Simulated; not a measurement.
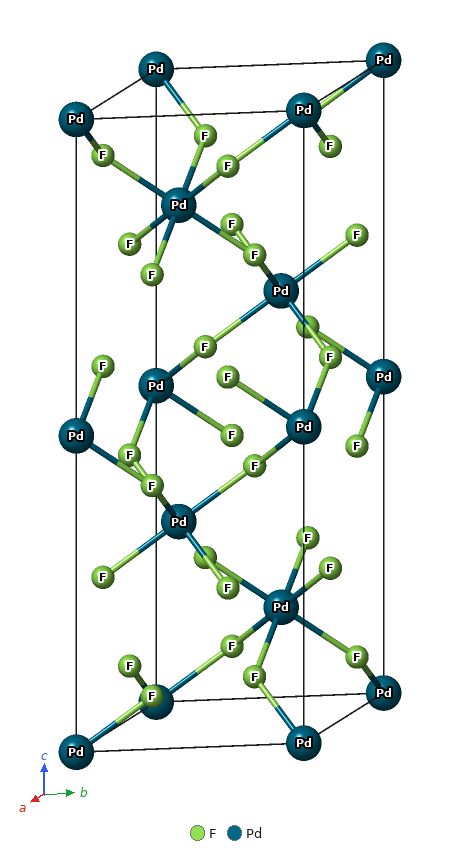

Ball-and-stick representation of a periodic structure, projected slightly off an axis. The edges of the conventional unit cell are marked.

Bond cut-offs: F–Pd up to 2.55 Å (cut-off distances).

The composition is PdF3.

### To which atoms is each F bonded?

Two Pd in a bent arrangement.

### What is Pd bonded to?

Each Pd has six F in an octahedral arrangement.

### What extended units do the bonds make?

The bonds build a three-dimensional framework.

The geometry is that of a structure as deposited in the Crystallography Open Database, scaled to 97.3 % of the listed volume, without relaxation. A calculation with the program used it as input.

The run behind this (8 atoms in its input) took 66 s of wall time on 4 threads (processor not recorded). The program was a development build.
